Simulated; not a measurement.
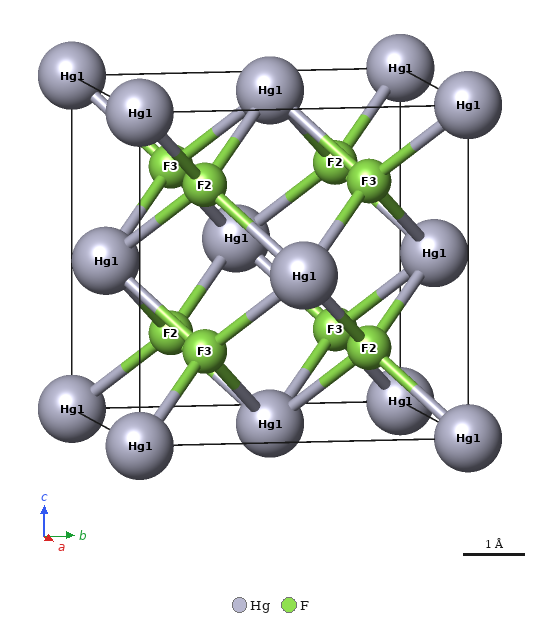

Fig. 1: The structure (ball-and-stick view of the cell 4 times as large as that of the calculation, set on its symmetry axes, seen slightly off an axis; atoms are numbered from 1 in the order of the input). An atom can appear more than once, as a periodic image. Near neighbours in the periodic cell (some may lie outside the picture): Hg has 8 F at 2.40 Å; F has 4 Hg at 2.40 Å.

Single-point calculation, with input and output: HgF$_{2}$

HgF$_{2}$ (Fm-3m, 3 atoms in the cell), computed with DFT, PBE, plane waves, PAW, no spin polarisation.

The structure derives from an entry of the Crystallography Open Database. Some settings of this run were made unusual or wrong on purpose. Figures and captions count atoms from 1; the log counts them from 0 in places.

Output
```
Warning: crystal.symmetry: narrowed to the stabiliser of the k-point mesh — unitary ops 48 → 2; excluded 46 operations that carry a point of the 8×7×9 mesh (shift [0, 0, 0]) off the mesh (the run samples exactly the mesh kpoints.mp_grid names, as under crystal.symmetry.detect: false, and its converged state has the mesh's symmetry, not the crystal's; ε∞, the Born charges and the force constants of a linear response (`dielectric:` by the response, `phonons.method: dfpt`) are averaged over those of the crystal's operations that the state keeps within a tolerance, where `mesh_tensors`, `unaveraged_element` or `gamma_mean_max_change_ev_ang2` stands beside them; a row that `dielectric.field_direction` solves alone is averaged likewise, with nothing beside; a Γ-centred mesh of equal divisions is mapped onto itself by every operation and keeps the whole group, as does a half-shifted one under kpoints.further_shifts: images)
Engine: dft, aarch64-unknown-linux-gnu
Pseudopotentials: kind: paw
Pseudopotential: Hg, paw, valence charge 20, recommended cutoff 420 eV (normal), Hg.paw
Pseudopotential: F, paw, valence charge 7, recommended cutoff 420 eV (normal), F.paw
Functional definition: PBE
  parameter kappa = 0.804
  parameter beta = 0.06672455060314922
  exchange = pbe_x(kappa = kappa, mu = beta*pi^2/3)
  correlation = pbe_c(beta = beta)
Crystal: 3 atoms, lattice volume = 42.508 Å³
Basis set: ecut = 420 eV, 869 PW (Γ), exchange–correlation on 54×54×54 points (8 copies of the dense FFT grid, shifted against one another)
Bands: 21, of which v1, the nominal top of the filled ones, is band 17 counted from 1 (16 counted from 0)
Symmetry: 2 space group operations
k-points: 253 of 504
Non-local potential: Hg, projectors of the file, l = 0: 3, l = 1: 2, l = 2: 2, l = 3: 1
Non-local potential: F, projectors of the file, l = 0: 2, l = 1: 2, l = 2: 1
PAW form: soft (Blöchl's): semilocal exchange-correlation on the pseudo side does not see the compensation charge
PAW one-centre angular grid: Hg, 590 points (default); XC on 64 Gauss nodes
PAW one-centre angular grid: F, 110 points (default); XC on 64 Gauss nodes
Initial density: superposition of atomic densities (neutral atoms: chi_scale 0, normalization atom), corrected by the library's trained network
Initial wavefunctions: pseudopotential atomic-orbital guess
Functional: x = pbe(κ = 0.804, μ = 0.2195149727645171), c = pbe(β = 0.06672455060314922)
SCF iter   1: F=—  HF=-15428.771455 eV  |F-HF|=—  |Δ(HF+E_count)|=         —  Δρ=7.55e-4  dr2=7.92e-5  ethr=1.77e-3  ⟨swp⟩=5.8  Hψ=21943  notcnv=0
preconditioner: auto → none  [insulator: Δε(μ)=0.942 eV  Ē_g=15.014 eV  σ=0.050 eV  W_gap=1.00  n_scr=14 (ndim 8)  ℏωp=29.0 eV  f_vac=0.141  D(μ)=0.00/eV (n_scr^D=0)  ε∞_Penn≈4.7]
SCF iter   2: F=—  HF=-15428.773059 eV  |F-HF|=—  |Δ(HF+E_count)|=   1.60e-3  Δρ=6.01e-4  dr2=7.98e-5  ethr=2.33e-7  ⟨swp⟩=3.0  Hψ=13994  notcnv=0
SCF iter   3: F=—  HF=-15428.773095 eV  |F-HF|=—  |Δ(HF+E_count)|=   3.58e-5  Δρ=2.37e-4  dr2=3.33e-6  ethr=2.33e-7  ⟨swp⟩=2.1  Hψ=7094  notcnv=0
SCF iter   4: F=—  HF=-15428.773174 eV  |F-HF|=—  |Δ(HF+E_count)|=   7.95e-5  Δρ=6.50e-5  dr2=8.51e-7  ethr=9.78e-9  ⟨swp⟩=2.0  Hψ=8602  notcnv=0
iter 5 did not close the SCF: its close was put off for the readings that it lacked (scf_convergence_deferred on its scf_iter line)
SCF iter   5: F=-15428.773177 eV  HF=-15428.773177 eV  |F-HF|=4.13e-8  |Δ(HF+E_count)|=   2.82e-6  Δρ=1.39e-5  dr2=6.36e-8  ethr=2.50e-9  ⟨swp⟩=2.0  Hψ=8096  notcnv=0
SCF iter   6: F=-15428.773177 eV  HF=-15428.773177 eV  |F-HF|=6.94e-9  |Δ(HF+E_count)|=   2.72e-9  Δρ=4.61e-6  dr2=7.93e-9  ethr=1.87e-10  ⟨swp⟩=2.0  Hψ=18864  notcnv=0
SCF 1 converged in 6 iterations: F = -15428.773177 eV  dr2 = 7.93e-9
  greatest PAW one-centre occupation: 1.000 electrons in one spin orbital (limit 2), on the Hg atom at site 0 (counted from 0), in its partial waves of l = 1
SCF converged after 6 iterations
Free energy (F): -15428.773177 eV
Harris-Foulkes:  -15428.773177 eV  (|F-HF|=6.94e-9)
Internal energy: -15428.773177 eV  (E = F + TS)
E sigma→0 (E₀):  -15428.773177 eV
Fermi energy:    7.444266 eV
--- Per-component energies (eV) ---
  E_band       = -484.657356
  E_kinetic    = 1013.363014
  E_local      = -3820.677391  (includes V_loc(G=0)·N_el)
  E_nonlocal   = 224.665126
  E_hartree    = 1566.474765
  E_xc         = -377.091141
  E_vxc        = -463.003262  (∫ρ·V_xc dr)
  E_paw        = -10345.748354  (= ΣΔE_a)
  E_vpaw       = -571.958470  (= ΣTr[D̂ρ^β])
  E_aug_tail   = 0.005081  (compensation charges beyond the density's cutoff)
  E_ewald      = -3689.764276
  E_smearing   = -0.000000  (= −TS)
  E_closure    = 0.000000  (closes the sum)
  Σ components = -15428.773177   (vs F -15428.773177, Δ=0.00e0)
--- Forces (eV/Å), atoms counted from 1 ---
  atom   1  Hg     0.00000000     0.00000000     0.00000000
  atom   2  F      0.00000916     0.00002586    -0.00001350
  atom   3  F     -0.00000916    -0.00002586     0.00001350
  max |Σ_I F_I| component: 0.00e0 eV/Å
--- Stress (GPa, compression-positive) ---
        5.526912      -0.000020       0.000716
       -0.000020       5.526420      -0.000153
        0.000716      -0.000153       5.526767
  P = ⅓ Tr σ = 5.5267 GPa (55.267 kbar)
```

This output came from the following input.

The input
```yaml
crystal:
  lattice:
    - [0.0, 2.7700007385, 2.7700007385]
    - [2.7700007385, 0.0, 2.7700007385]
    - [2.7700007385, 2.7700007385, 0.0]
  atoms:
    - { symbol: Hg, position: [0.0, 0.0, 0.0] }
    - { symbol: F, position: [0.25, 0.25, 0.25] }
    - { symbol: F, position: [0.75, 0.75, 0.75] }
basis:
  ecutwfc: 420
  ecutrho_ratio: 4
kpoints:
  mp_grid: { grid: [8, 7, 9] }
hamiltonian:
  xc: pbe
scf:
  occupations: { method: gaussian, width: 0.05 }
  max_iter: 80
output:
  forces: true
  stress: true
```

Run as:
```bash
dft run input.yaml --threads 4 --pin off --max-ram 8192MiB --backend cpu --events-out ev --progress --plain --runs-dir out
```

What the run reported

```tsv
quantity	value
outcome	converged
space group (tolerance 0.01 Å)	Fm-3m (225)
electrons treated	34
free energy	−15428.7732 eV
Fermi energy	7.444 eV
pressure	5.53 GPa
largest force (length of the vector)	under 0.001 eV/Å
hardware	4 threads of Arm Neoverse V1, 24 GiB of memory available, shared host
wall time	2.8 s (CPU time 10 s)
peak memory	0.42 GiB
```

Remarks

The input was spoiled on purpose: a mesh that breaks the symmetry (`kpoints.mp_grid.grid`). It hardly changed the energy here: the run converged to that of the sound run within 1 meV per atom. Warnings of the run: the k-point mesh lowers the symmetry that the run can use.
